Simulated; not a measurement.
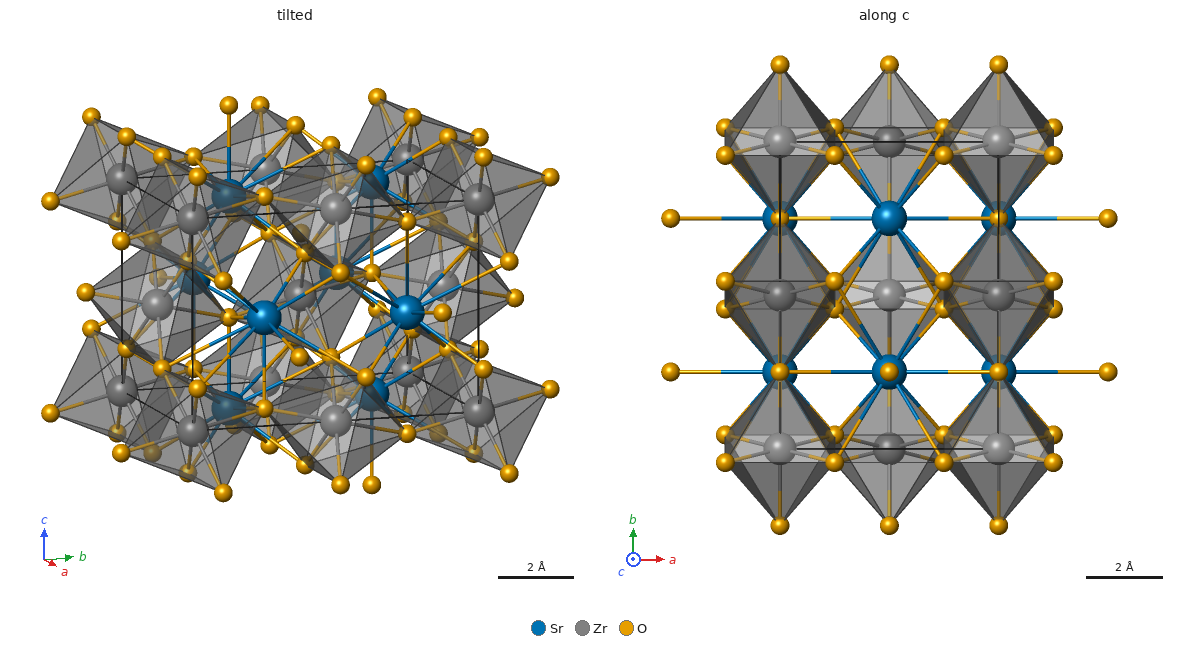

An orthographic polyhedral view of the structure, slightly off an axis and along the c axis. The parallelepiped is the conventional unit cell. Some neighbours outside the box are added.

Edges and angles: a = 5.825 Å, b = 8.181 Å, c = 5.843 Å, α = 90.00°, β = 90.00°, γ = 90.00°.

The composition is SrZrO₃.

Identify the Bravais lattice.

Answer. Body-centred orthorhombic.

State the space group and its number.

Answer. Imma (No. 74), with Sr on 4e, Zr on 4a, O on 4e and O on 8g.

The model was built from a structure listed in the Materials Project. Earlier steps of the study, as a rule a relaxation of our own, may have changed the cell and positions, so they can lie some per cent off the listed ones. It was set up as input for a calculation with the program.

The run behind this (10 atoms in its input) was stopped at its time limit after 4.6 min of wall time on 4 threads of Arm Neoverse V2, with a peak memory of 4.7 GiB. The host was shared, so the time is rough. The program was a development build.
